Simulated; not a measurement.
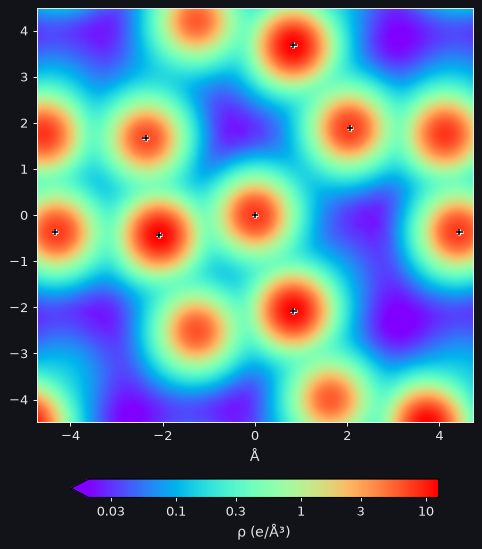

The valence electron density on a plane through atoms (crosses mark nuclei in the plane).

Method: DFT PBE, scalar-relativistic, plane waves, PAW.

Candidates:
A. W24O (slab), a = 5.48 Å, b = 5.48 Å, c = 32.43 Å, α = 90.00°, β = 90.00°, γ = 109.47°. Relaxed with some atoms or directions held in place (force components of up to 0.8 eV/Å remain).
B. In2O3, a = 8.76 Å, b = 8.76 Å, c = 8.76 Å, α = 109.47°, β = 109.47°, γ = 109.47°. Space group Ia-3.
C. Al, a = 4.04 Å, b = 4.04 Å, c = 4.04 Å, α = 90.00°, β = 90.00°, γ = 90.00°. Space group Fm-3m; a generated structure, not necessarily the stable one; computed without spin polarisation.

Which system is this?

Answer. Candidate B: In2O3 on the (010) plane of the calculation cell, which holds In and O. In–O (2.13 Å): ρ at the midpoint is about 0.54 e/Å³. In–O (2.19 Å): ρ is about 0.49 e/Å³ halfway.

Time and hardware: 3 timed runs behind this took 6.2 s to 7.5 min of wall time each, on 4 to 8 threads of Intel Xeon Platinum 8488C (Sapphire Rapids). The hosts were shared with other jobs. The program was a development build.
